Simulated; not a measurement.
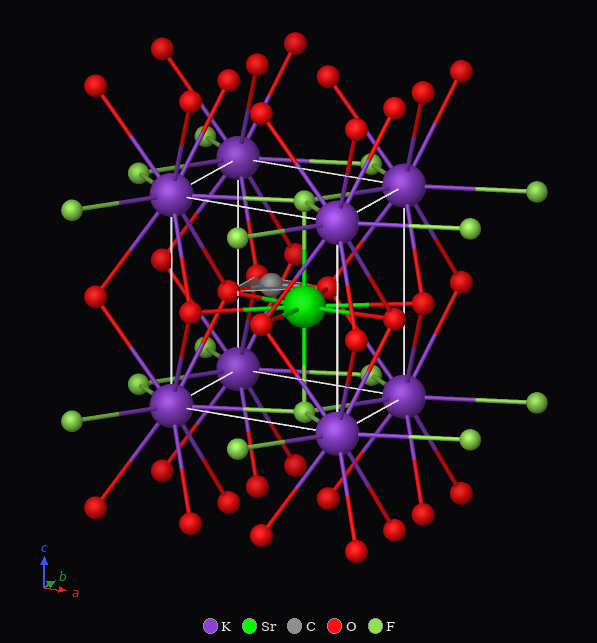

Drawn in the polyhedral manner and seen slightly off an axis. Lines trace the edges of the conventional unit cell. Some neighbours outside the box are added.

The composition is KSrCO$_{3}$F.

> How is K coordinated?

Each K has six O and three F.

> Is the bonded network molecular, chain-like, layered or three-dimensional?

With all bonds counted the structure is a three-dimensional framework. Leaving out the bonds to K and Sr, what remains is separate CO3 groups.

> How are the polyhedra built and linked?

The polyhedra are CO3 triangles; they share no atoms with one another.

Its origin is a measured structure from the Crystallography Open Database. The atoms were relaxed in a fixed cell with DFT, PBE, plane-wave PAW, scalar-relativistic.

Timing: the run behind this (7 atoms in its input) needed 19 s (wall time) on one thread of Intel Xeon Platinum 8259CL (Skylake/Cascade Lake). The host was shared, so the time is rough. The program was a development build.
